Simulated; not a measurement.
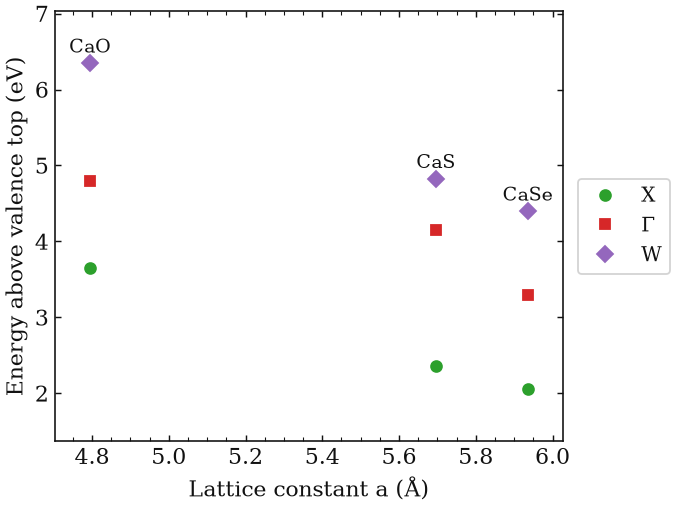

Lowest conduction level at each named k point, counted from the valence-band top at Γ, for three rocksalt crystals against the lattice constant, each in a cell relaxed with r2SCAN. All by the program with PBE, without spin-orbit coupling, no moments; potentials: built-in PAW set.

### How does the value at Γ change from O to Se?

CaO 4.79, CaS 4.15 and CaSe 3.29 eV: it falls at each step to the heavier element.

### With the valence top at Γ, which of these have their lowest conduction level there too?

Not one of them; CaO has it at X, CaS has it at X and CaSe has it at X.

| compound | a (Å) | k mesh | X (eV) | Γ (eV) | W (eV) |
| --- | --- | --- | --- | --- | --- |
| CaO | 4.795 | 10×10×10 | 3.65 | 4.79 | 6.34 |
| CaS | 5.696 | 8×8×8 | 2.36 | 4.15 | 4.82 |
| CaSe | 5.935 | 8×8×8 | 2.06 | 3.29 | 4.40 |

LDA, GGA and most meta-GGA functionals understate gaps. CaSe: spin-orbit coupling is left out, which matters for Se.

Time and hardware: 3 timed runs behind this (inputs of 2 atoms) took 0.46 to 2 s of wall time each, on 2 to 4 threads of AMD EPYC 7R43 (Zen 3) or Arm Neoverse V2 (where recorded). Some hosts were shared with other jobs. The program was a development build.
